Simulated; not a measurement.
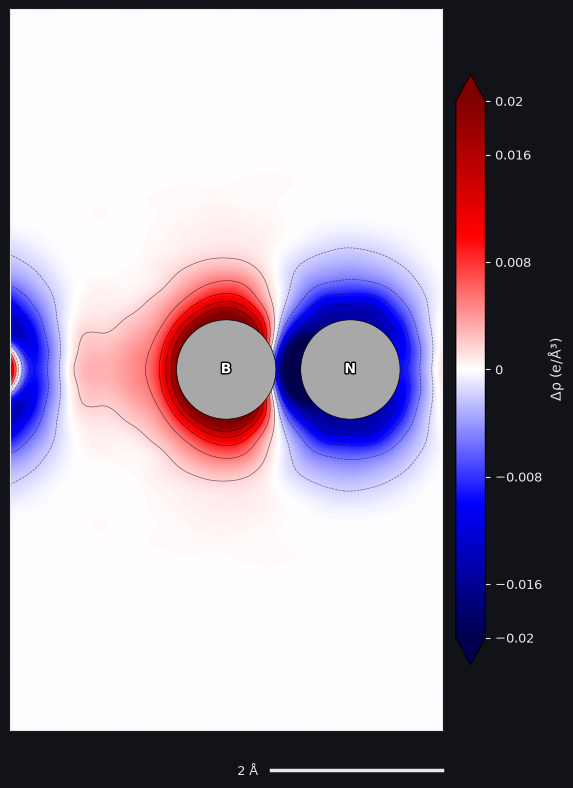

BN (slab). Difference of the valence pseudo-densities of two functionals at the same geometry, on the (11̄0) plane of the calculation cell, a cut from vacuum to vacuum: PBE less r2SCAN.

Both computed with an electronic-structure code (plane waves, PAW), on the same k-point mesh. Grey discs cover the atomic cores.

Q: What does the difference map show?

A: Against r2SCAN, PBE gives less density around N (−0.013 e/Å³ on average at 0.8 Å from the nucleus) and a change of −0.024 e/Å³ at the midpoint of B–N.

Wall times with 2 atoms in the input: r2SCAN single point, 15 s; PBE+D3(BJ) single point, 63 s. They ran on one thread (processor not recorded). Each time covers all that its run computed. The program was a development build.
